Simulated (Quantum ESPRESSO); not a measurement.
# Relaxation of cell and atoms, with input and output: PtTe (part 1 of 2)

- system: PtTe (R-3m, 4 atoms in the cell)
- method: Kohn-Sham DFT of a periodic cell, PBEsol, PseudoDojo 0.4 SR PBEsol stringent, no spin polarisation (Quantum ESPRESSO 7.5)

The structure derives from an entry of the Crystallography Open Database.

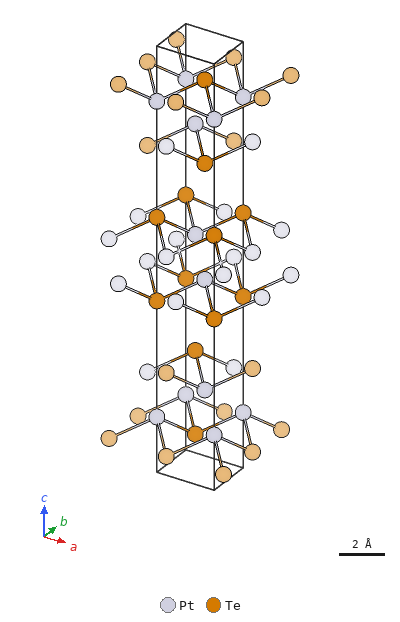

The structure as given in the input (ball-and-stick view of the cell 3 times as large as that of the calculation, set on its symmetry axes, seen at an oblique angle; neighbours outside the cell are drawn fainter). An atom can appear more than once, as a periodic image.

## Summary

| quantity | value |
| --- | --- |
| outcome | converged |
| space group (tolerance 0.01 Å) | R-3m (166) |
| electrons treated | 84 |
| free energy | −22394.9806 eV |
| Fermi energy | 16.163 eV |
| gap on the k-point mesh | none (metallic) |
| pressure | −0.40 GPa |
| final volume | 88.21 Å³ |
| largest force (length of the vector) at the end | 0.003 eV/Å |
| final cell | a = 6.987 Å, b = 6.987 Å, c = 6.987 Å, α = 32.64°, β = 32.64°, γ = 32.64° |
| hardware | 2 threads of Arm Neoverse V2, 24 GiB of memory available, shared host |
| wall time | 27 min (CPU time 54 min) |
| peak memory | 0.48 GiB |

## Notes

Notes on the run: SCF correction compared to forces is large. Points of doubt noted for this run: coarse mesh. Spin–orbit coupling is left out, which matters for Pt.

## Input
```
&CONTROL
  calculation = 'vc-relax'
  prefix = 'pwscf'
  outdir = './tmp'
  pseudo_dir = './pseudo'
  tprnfor = .true.
  tstress = .true.
  disk_io = 'low'
  nstep = 40
  forc_conv_thr = 0.0004
  etot_conv_thr = 1d-05
/
&SYSTEM
  ibrav = 0
  celldm(1) = 8
  nat = 4
  ntyp = 2
  ecutwfc = 90
  nbnd = 55
  occupations = 'smearing'
  smearing = 'fd'
  degauss = 0.00367493
/
&ELECTRONS
  conv_thr = 8d-10
  electron_maxstep = 120
  mixing_beta = 0.5
/
&IONS
  ion_dynamics = 'bfgs'
/
&CELL
  cell_dynamics = 'bfgs'
  press = 0
  press_conv_thr = 0.3
/
ATOMIC_SPECIES
Pt   195.0840 Pt.upf
Te   127.6000 Te.upf
CELL_PARAMETERS alat
  0.4680771595442   0.2702444740694   1.5734411227369
 -0.4680771595442   0.2702444740694   1.5734411227369
  0.0000000000000  -0.5404889481388   1.5734411227369
ATOMIC_POSITIONS crystal
Pt     0.1296666667    0.1296666667    0.1296666667
Pt     0.8703333333    0.8703333333    0.8703333333
Te     0.4020000000    0.4020000000    0.4020000000
Te     0.5980000000    0.5980000000    0.5980000000
K_POINTS automatic
4 4 4 0 0 0
```

Command:
```bash
OMP_NUM_THREADS=1 mpirun -n 2 pw.x -nk 2 -in pw.in > pw.out
```

## The program's output
```
This program is part of the open-source Quantum ESPRESSO suite
     for quantum simulation of materials; please cite
         "P. Giannozzi et al., J. Phys.:Condens. Matter 21 395502 (2009);
         "P. Giannozzi et al., J. Phys.:Condens. Matter 29 465901 (2017);
         "P. Giannozzi et al., J. Chem. Phys. 152 154105 (2020);
          URL
     in publications or presentations arising from this work. More details at

     Message from routine setup:
     using ibrav=0 with symmetry is DISCOURAGED, use correct ibrav instead

     K-points division:     npool     =       2
     Subspace diagonalization in iterative solution of the eigenvalue problem:
     a serial algorithm will be used

     G-vector sticks info
     --------------------
     sticks:   dense  smooth     PW     G-vecs:    dense   smooth      PW
     Sum        2743    2743    797                70571    70571   11045

     Using Slab Decomposition

     bravais-lattice index     =            0
     lattice parameter (alat)  =       8.0000  a.u.
     unit-cell volume          =     611.4289 (a.u.)^3
     number of atoms/cell      =            4
     number of atomic types    =            2
     number of electrons       =        84.00
     number of Kohn-Sham states=           55
     kinetic-energy cutoff     =      90.0000  Ry
     charge density cutoff     =     360.0000  Ry
     scf convergence threshold =      8.0E-10
     mixing beta               =       0.5000
     number of iterations used =            8  plain     mixing
     energy convergence thresh.=      1.0E-05
     force convergence thresh. =      4.0E-04
     press convergence thresh. =      3.0E-01
     Exchange-correlation= PBESOL
                           (   1   4  10   8   0   0   0)
     nstep                     =           40

     celldm(1)=   8.000000  celldm(2)=   0.000000  celldm(3)=   0.000000
     celldm(4)=   0.000000  celldm(5)=   0.000000  celldm(6)=   0.000000

     crystal axes: (cart. coord. in units of alat)
               a(1) = (   0.468077   0.270244   1.573441 )
               a(2) = (  -0.468077   0.270244   1.573441 )
               a(3) = (   0.000000  -0.540489   1.573441 )

     reciprocal axes: (cart. coord. in units 2 pi/alat)
               b(1) = (  1.068200  0.616726  0.211850 )
               b(2) = ( -1.068200  0.616726  0.211850 )
               b(3) = (  0.000000 -1.233451  0.211850 )

     PseudoPot. # 1 for Pt read from file:
     Pt.upf
     Pseudo is Norm-conserving + core correction, Zval = 18.0
     Generated using ONCVPSP code by D. R. Hamann
     Using radial grid of 1358 points,  8 beta functions with:
                l(1) =   0
                l(2) =   0
                l(3) =   1
                l(4) =   1
                l(5) =   2
                l(6) =   2
                l(7) =   3
                l(8) =   3

     PseudoPot. # 2 for Te read from file:
     Te.upf
     Pseudo is Norm-conserving + core correction, Zval = 24.0
     Generated using ONCVPSP code by D. R. Hamann
     Using radial grid of 1294 points,  6 beta functions with:
                l(1) =   0
                l(2) =   0
                l(3) =   1
                l(4) =   1
                l(5) =   2
                l(6) =   2

     atomic species   valence    mass     pseudopotential
     Pt               18.00   195.08400     Pt( 1.00)
     Te               24.00   127.60000     Te( 1.00)

     12 Sym. Ops., with inversion, found

   Cartesian axes

     site n.     atom                  positions (alat units)
         1        Pt     tau(   1) = (  -0.0000000   0.0000000   0.6120686  )
         2        Pt     tau(   2) = (  -0.0000000   0.0000000   4.1082548  )
         3        Te     tau(   3) = (   0.0000000  -0.0000000   1.8975700  )
         4        Te     tau(   4) = (  -0.0000000   0.0000000   2.8227534  )

     number of k points=    13  Fermi-Dirac smearing, width (Ry)=  0.0037
                       cart. coord. in units 2pi/alat
        k(    1) = (   0.0000000   0.0000000   0.0000000), wk =   0.0312500
        k(    2) = (   0.0000000  -0.3083628   0.0529625), wk =   0.1875000
        k(    3) = (   0.0000000   0.6167255  -0.1059249), wk =   0.0937500
        k(    4) = (  -0.2670500  -0.1541814   0.1059249), wk =   0.1875000
        k(    5) = (  -0.2670500   0.7709069  -0.0529625), wk =   0.3750000
        k(    6) = (  -0.2670500   0.4625441   0.0000000), wk =   0.1875000
        k(    7) = (   0.5341000   0.3083628  -0.2118499), wk =   0.0937500
        k(    8) = (   0.0000000   0.0000000   0.1588874), wk =   0.0625000
        k(    9) = (   0.0000000   0.9250883   0.0000000), wk =   0.1875000
        k(   10) = (   0.0000000   0.6167255   0.0529625), wk =   0.1875000
        k(   11) = (   0.8011500   0.4625441  -0.1588874), wk =   0.1875000
        k(   12) = (   0.8011500   0.1541814  -0.1059249), wk =   0.1875000
        k(   13) = (   0.0000000   0.0000000  -0.3177748), wk =   0.0312500

     Dense  grid:    70571 G-vectors     FFT dimensions: (  81,  81,  81)

     Initial potential from superposition of free atoms

     starting charge      83.9993, renormalised to      84.0000
     Starting wfcs are   46 randomized atomic wfcs +    9 random wfcs

     Self-consistent Calculation

     iteration #  1     ecut=    90.00 Ry     beta= 0.50
     Davidson diagonalization with overlap
     ethr =  1.00E-02,  avg # of iterations =  6.2

     Threshold (ethr) on eigenvalues was too large:
     Diagonalizing with lowered threshold

     Davidson diagonalization with overlap
     ethr =  2.15E-04,  avg # of iterations =  3.2

     total energy              =   -1645.94920990 Ry
     estimated scf accuracy    <       0.18332897 Ry

     iteration #  2     ecut=    90.00 Ry     beta= 0.50
     Davidson diagonalization with overlap
     ethr =  2.18E-04,  avg # of iterations =  2.0

     total energy              =   -1645.95535861 Ry
     estimated scf accuracy    <       0.19003675 Ry

     iteration #  3     ecut=    90.00 Ry     beta= 0.50
     Davidson diagonalization with overlap
     ethr =  2.18E-04,  avg # of iterations =  2.0

     total energy              =   -1645.99322553 Ry
     estimated scf accuracy    <       0.04413033 Ry

     iteration #  4     ecut=    90.00 Ry     beta= 0.50
     Davidson diagonalization with overlap
     ethr =  5.25E-05,  avg # of iterations =  2.0

     total energy              =   -1645.99914236 Ry
     estimated scf accuracy    <       0.00161707 Ry

     iteration #  5     ecut=    90.00 Ry     beta= 0.50
     Davidson diagonalization with overlap
     ethr =  1.93E-06,  avg # of iterations =  5.5

     total energy              =   -1645.99931296 Ry
     estimated scf accuracy    <       0.00006174 Ry

     iteration #  6     ecut=    90.00 Ry     beta= 0.50
     Davidson diagonalization with overlap
     ethr =  7.35E-08,  avg # of iterations =  1.8

     total energy              =   -1645.99931641 Ry
     estimated scf accuracy    <       0.00000338 Ry

     iteration #  7     ecut=    90.00 Ry     beta= 0.50
     Davidson diagonalization with overlap
     ethr =  4.02E-09,  avg # of iterations =  2.0

     total energy              =   -1645.99931690 Ry
     estimated scf accuracy    <       0.00000014 Ry

     iteration #  8     ecut=    90.00 Ry     beta= 0.50
     Davidson diagonalization with overlap
     ethr =  1.69E-10,  avg # of iterations =  2.2

     total energy              =   -1645.99931692 Ry
     estimated scf accuracy    <       0.00000002 Ry

     iteration #  9     ecut=    90.00 Ry     beta= 0.50
     Davidson diagonalization with overlap
     ethr =  2.26E-11,  avg # of iterations =  2.0

     total energy              =   -1645.99931692 Ry
     estimated scf accuracy    <          9.7E-10 Ry

     iteration # 10     ecut=    90.00 Ry     beta= 0.50
     Davidson diagonalization with overlap
     ethr =  1.15E-12,  avg # of iterations =  2.1

     End of self-consistent calculation

          k = 0.0000 0.0000 0.0000 (  8817 PWs)   bands (ev):

  -144.1855-144.1855 -94.2793 -94.2793 -94.2793 -94.2793 -94.2609 -94.2608
   -82.9933 -82.9721 -37.2341 -37.2341 -37.1051 -37.1051 -37.0333 -36.9317
   -21.6639 -21.6639 -21.6600 -21.6600 -21.6374 -21.6374 -21.6355 -21.6355
   -21.6293 -21.6278   2.2583   3.8092   8.7881  10.0852  10.0852  10.7654
    10.7654  11.2276  12.5574  12.5574  13.6246  13.6246  13.8687  16.3104
    16.3104  16.4937  16.8643  18.4826  18.4826  20.1939  21.6863  21.9854
    21.9854  23.5387  23.7368  23.7368  24.4860  26.4381  26.4381

          k = 0.0000-0.3084 0.0530 (  8813 PWs)   bands (ev):

  -144.1855-144.1855 -94.2793 -94.2793 -94.2793 -94.2793 -94.2609 -94.2608
   -82.9906 -82.9748 -37.2419 -37.2329 -37.1417 -37.0983 -36.9979 -36.9350
   -21.6641 -21.6626 -21.6608 -21.6585 -21.6390 -21.6377 -21.6357 -21.6340
   -21.6282 -21.6263   2.8506   4.0217   9.2308   9.7323  10.2591  10.7294
    11.2822  11.5002  11.8997  12.1025  13.3392  13.4832  13.7583  13.9990
    15.0728  15.9359  16.8537  17.3004  18.8592  19.9971  20.9675  22.3581
    23.2398  23.6130  23.7998  25.1476  25.8403  26.4104  27.0411

          k = 0.0000 0.6167-0.1059 (  8808 PWs)   bands (ev):

  -144.1855-144.1855 -94.2793 -94.2793 -94.2793 -94.2793 -94.2609 -94.2608
   -82.9862 -82.9791 -37.2490 -37.2293 -37.1696 -37.0921 -36.9671 -36.9446
   -21.6641 -21.6621 -21.6613 -21.6568 -21.6401 -21.6377 -21.6362 -21.6326
   -21.6269 -21.6251   3.6838   4.2062   8.9874   9.2687  10.6456  11.1272
    11.2771  11.5909  12.3654  12.6277  12.7654  13.0536  13.0846  13.6377
    13.7424  14.5563  15.9401  16.9735  17.5827  19.3895  20.4444  24.1873
    24.7918  24.8605  25.2675  25.3698  26.6081  26.6627  28.6476

          k =-0.2670-0.1542 0.1059 (  8823 PWs)   bands (ev):

  -144.1855-144.1855 -94.2793 -94.2793 -94.2793 -94.2793 -94.2609 -94.2608
   -82.9906 -82.9748 -37.2419 -37.2329 -37.1417 -37.0983 -36.9979 -36.9350
   -21.6641 -21.6627 -21.6611 -21.6584 -21.6386 -21.6380 -21.6361 -21.6336
   -21.6285 -21.6261   2.9127   3.9105   9.5443   9.7903  10.3000  10.4636
    11.4357  11.5462  11.7917  11.8872  13.0712  13.4821  13.6802  13.7979
    15.7274  15.9941  17.1162  17.3565  18.5661  19.8420  21.1002  22.2567
    22.8450  23.2334  24.6150  25.3805  25.4020  25.8692  26.1791

          k =-0.2670 0.7709-0.0530 (  8811 PWs)   bands (ev):

  -144.1855-144.1855 -94.2793 -94.2793 -94.2793 -94.2793 -94.2609 -94.2608
   -82.9862 -82.9791 -37.2541 -37.2189 -37.1772 -37.0894 -36.9686 -36.9437
   -21.6630 -21.6626 -21.6607 -21.6580 -21.6401 -21.6374 -21.6356 -21.6333
   -21.6275 -21.6249   3.6946   4.1565   9.2910   9.9318  10.1894  10.9123
    11.2315  11.3500  11.8102  12.1647  13.0257  13.1161  13.3440  13.7123
    14.1043  14.2629  15.4097  17.1137  18.7143  20.1825  21.9902  22.2956
    23.4348  23.5653  24.2948  26.2564  27.0106  27.2206  28.1201

          k =-0.2670 0.4625 0.0000 (  8805 PWs)   bands (ev):

  -144.1855-144.1855 -94.2793 -94.2793 -94.2793 -94.2793 -94.2609 -94.2608
   -82.9862 -82.9791 -37.2541 -37.2189 -37.1772 -37.0894 -36.9686 -36.9437
   -21.6631 -21.6627 -21.6606 -21.6579 -21.6400 -21.6372 -21.6357 -21.6333
   -21.6273 -21.6250   3.6123   4.2655   9.2422   9.7510  10.0761  10.9461
    11.3720  11.5843  12.0285  12.6666  12.8021  13.1460  13.3084  13.6440
    13.7904  13.8256  14.8993  17.7486  19.2906  20.5329  22.0279  22.4442
    22.8168  23.2038  24.0058  25.4306  26.5629  28.4631  29.0608

          k = 0.5341 0.3084-0.2118 (  8824 PWs)   bands (ev):

  -144.1855-144.1855 -94.2793 -94.2793 -94.2793 -94.2793 -94.2609 -94.2608
   -82.9862 -82.9791 -37.2490 -37.2293 -37.1696 -37.0921 -36.9671 -36.9446
   -21.6642 -21.6622 -21.6616 -21.6565 -21.6395 -21.6382 -21.6365 -21.6322
   -21.6277 -21.6248   3.8929   3.9619   8.9716   9.6560  10.5226  10.5779
    11.5994  11.7358  12.1010  12.7535  12.8414  13.0893  13.1091  13.7830
    13.8744  14.2909  14.4601  18.1524  19.4266  20.3894  21.1159  21.1623
    21.7030  22.2086  27.1691  27.6729  28.0246  28.4666  28.6292

          k = 0.0000 0.0000 0.1589 (  8825 PWs)   bands (ev):

  -144.1855-144.1855 -94.2793 -94.2793 -94.2793 -94.2793 -94.2609 -94.2608
   -82.9933 -82.9721 -37.2341 -37.2341 -37.1051 -37.1051 -37.0333 -36.9317
   -21.6640 -21.6640 -21.6601 -21.6601 -21.6377 -21.6377 -21.6351 -21.6351
   -21.6298 -21.6274   2.4255   3.4919   9.3258  10.0977  10.0977  10.7359
    10.7359  11.1095  12.5648  12.5648  13.6346  13.6346  13.8784  14.9231
    16.5129  16.5129  18.0949  18.0949  18.2696  20.0344  21.3134  22.2324
    22.2324  23.8041  23.8041  24.0454  25.0538  26.1620  26.1621

          k = 0.0000 0.9251 0.0000 (  8816 PWs)   bands (ev):

  -144.1855-144.1855 -94.2793 -94.2793 -94.2793 -94.2793 -94.2609 -94.2608
   -82.9906 -82.9748 -37.2419 -37.2329 -37.1417 -37.0983 -36.9978 -36.9350
   -21.6643 -21.6628 -21.6608 -21.6584 -21.6390 -21.6379 -21.6355 -21.6338
   -21.6286 -21.6260   3.0521   3.7144   9.3986   9.7946  10.2121  10.8918
    11.0176  11.5152  12.0381  12.5129  13.1433  13.4486  13.7924  14.6078
    14.7076  15.4456  15.6868  17.9963  18.5103  20.5184  21.0680  22.3880
    23.0840  23.5267  24.1787  25.0077  26.2070  27.1015  27.3994

          k = 0.0000 0.6167 0.0530 (  8819 PWs)   bands (ev):

  -144.1855-144.1855 -94.2793 -94.2793 -94.2793 -94.2793 -94.2609 -94.2608
   -82.9862 -82.9792 -37.2490 -37.2293 -37.1696 -37.0921 -36.9671 -36.9446
   -21.6642 -21.6622 -21.6614 -21.6567 -21.6398 -21.6379 -21.6363 -21.6324
   -21.6275 -21.6249   3.7504   4.1220   8.9367   9.5064  10.5755  10.8339
    11.4386  11.6232  12.2549  12.7521  12.7610  13.0861  13.1592  13.6333
    13.8402  14.1885  15.3710  17.5478  18.2063  20.0529  20.4745  22.6251
    23.0388  23.6284  25.6420  26.5104  27.5959  28.6615  29.0961

          k = 0.8011 0.4625-0.1589 (  8827 PWs)   bands (ev):

  -144.1855-144.1855 -94.2793 -94.2793 -94.2793 -94.2793 -94.2609 -94.2608
   -82.9906 -82.9748 -37.2419 -37.2329 -37.1417 -37.0983 -36.9978 -36.9350
   -21.6642 -21.6627 -21.6609 -21.6584 -21.6388 -21.6382 -21.6357 -21.6335
   -21.6290 -21.6259   3.2053   3.5164   9.5567  10.2121  10.2484  10.3517
    11.2523  11.4657  12.0112  12.2431  12.9127  13.4481  13.7778  13.9903
    15.5012  15.5266  16.2111  18.0221  18.0821  20.3779  21.7286  22.0721
    22.7129  23.3113  23.7835  25.2721  26.2256  26.6889  27.5418

          k = 0.8011 0.1542-0.1059 (  8802 PWs)   bands (ev):

  -144.1855-144.1855 -94.2793 -94.2793 -94.2793 -94.2793 -94.2609 -94.2608
   -82.9862 -82.9791 -37.2541 -37.2189 -37.1772 -37.0894 -36.9686 -36.9437
   -21.6628 -21.6627 -21.6607 -21.6581 -21.6400 -21.6375 -21.6354 -21.6332
   -21.6276 -21.6248   3.8759   3.9491   9.3215  10.2011  10.4129  10.7983
    10.9802  11.2327  11.6282  11.7512  13.0411  13.1017  13.4921  13.7214
    14.5798  14.6129  16.1381  16.4402  18.0450  19.2735  22.6508  23.1739
    23.4550  23.4860  24.6938  25.3508  26.7403  27.6276  29.0538

          k = 0.0000 0.0000-0.3178 (  8858 PWs)   bands (ev):
```
